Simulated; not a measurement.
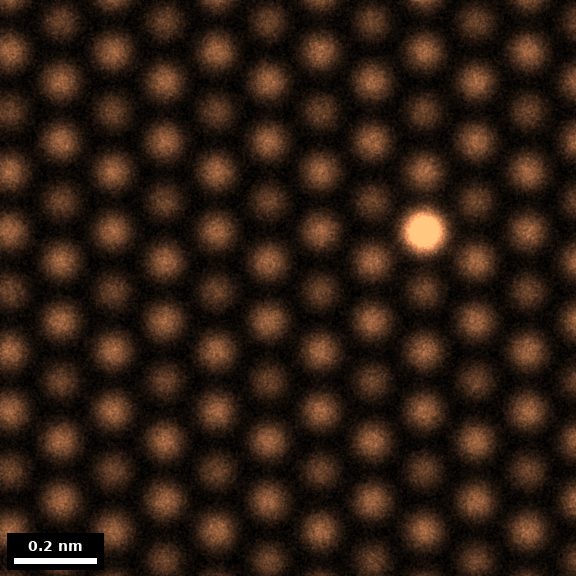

Dark-field STEM-like image of C (P6_3/mmc, No. 194) along [001]. Simulation: incoherent imaging, intensity Z^1.7 per atom, probe width 0.73 Å, thin sample. The probe carries 15 % of its weight in a tail 2.5 times as wide. Shot noise was added.

The sample is 1 repeat (16.6 Å) thick. One point defect was put into the perfect crystal, without relaxing the atoms around it. Brightness is counted from the darkest point of the image. Host structure: the geometry relaxed with DFT PBE, scalar-relativistic, plane waves, PAW.

> Where is the defect (in Å from the left and the top edge), and what does its contrast suggest?

At about 10 Å from the left and 6 Å from the top. The column is brighter, which points to a heavier atom. The column holds 6 atoms (C) through the sample, and one C atom is replaced by Ge, so its peak rises to about 395 % of that of its equals.

The PBE cell relaxation behind this (16 atoms in its input) took 44 s of wall time on one thread (processor not recorded). The program was a development build.
